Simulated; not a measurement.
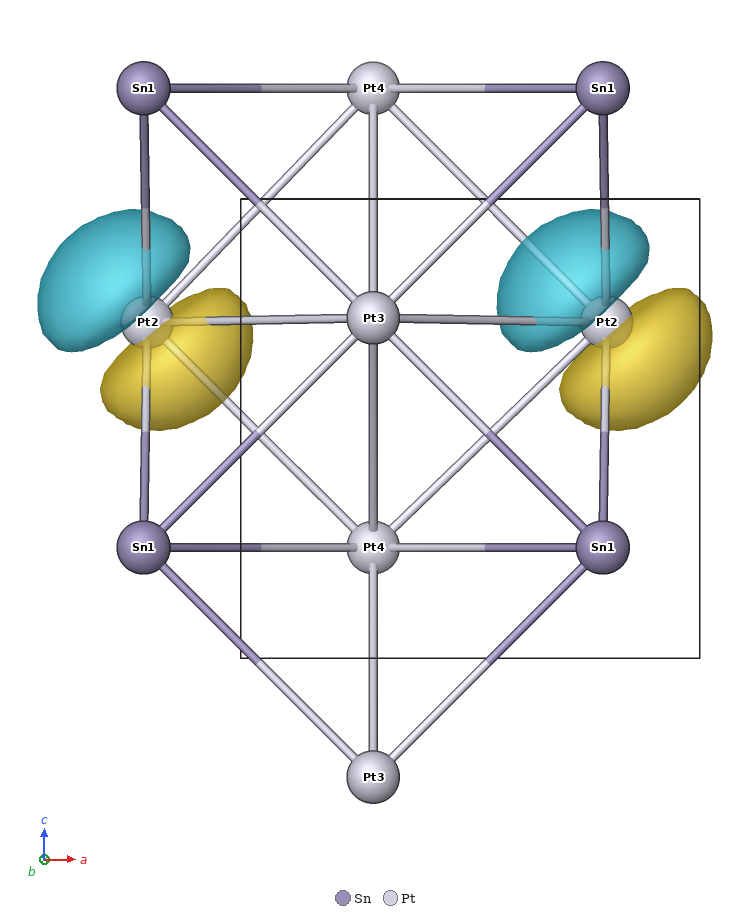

SnPt₃: one atom of the 4-atom cell (and its periodic copies) was moved a little. Density after less density before, yellow at +0.2 and cyan at −0.2 e/Å³, seen along the b axis; cell a = 4.00 Å, b = 4.00 Å, c = 4.00 Å, α = 90.00°, β = 90.00°, γ = 90.00°. The lobes lie largely inside the PAW sphere, where the density is a smoothed one.

Space group Pm-3m; the calculation finds a residual pressure of about 10 GPa at this fixed cell.

These are results of an electronic-structure code, DFT PBE, scalar-relativistic, plane waves, PAW, not measurements.

Find the displaced atom and its direction.

Pt2 moved towards the yellow lobe, down and to the right in the picture. In the run the shift was 0.05 Å roughly along [1 0 −1] in the axes of the cell drawn.

How much does the computed force on the atom change?

The force on it changes by 0.50 eV/Å along the move, against it: a stiffness of about 10 eV/Å² for this sublattice shift.

Of two timed runs behind this (inputs of 4 atoms), the shorter needed 36 s of wall time and the longer 2.4 min, on one thread of Arm Neoverse N1. The hosts were shared, and the program was a development build.
